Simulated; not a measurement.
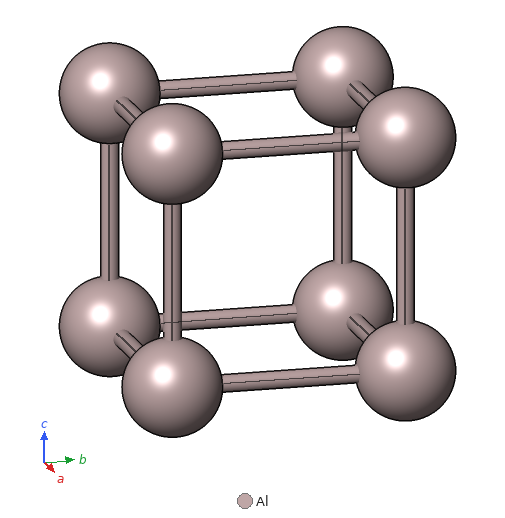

We look at a ball-and-stick model of the crystal slightly off an axis. The conventional unit cell is drawn as a box.

The box has a = 2.53 Å, b = 2.53 Å, c = 2.53 Å, α = 90.00°, β = 90.00°, γ = 90.00°.

### Give the number of atoms in the outlined cell.

1 (aluminium), counting shared atoms by their share.

### What space-group symmetry does the structure have?

Pm-3m (No. 221), with Al on 1a.

### Identify the structure type.

Simple cubic (α-Po type).

### Is the bonded network molecular, chain-like, layered or three-dimensional?

The bonds build a three-dimensional framework.

The structure comes from a structure listed in the Materials Project. The cell was then strained or its atoms displaced on purpose. It went into a calculation with the program.

At this level of theory the run's own cell isn't at rest (compressed, at 19 GPa), so its distances can differ from those at equilibrium, the more so the softer the solid.

Time and hardware: a run of the PBEsol single point behind this took 3 s (wall time) on one thread of Intel Xeon at 2.7 GHz, with a peak memory of 0.34 GiB. The host was shared with other jobs. The program was a development build.
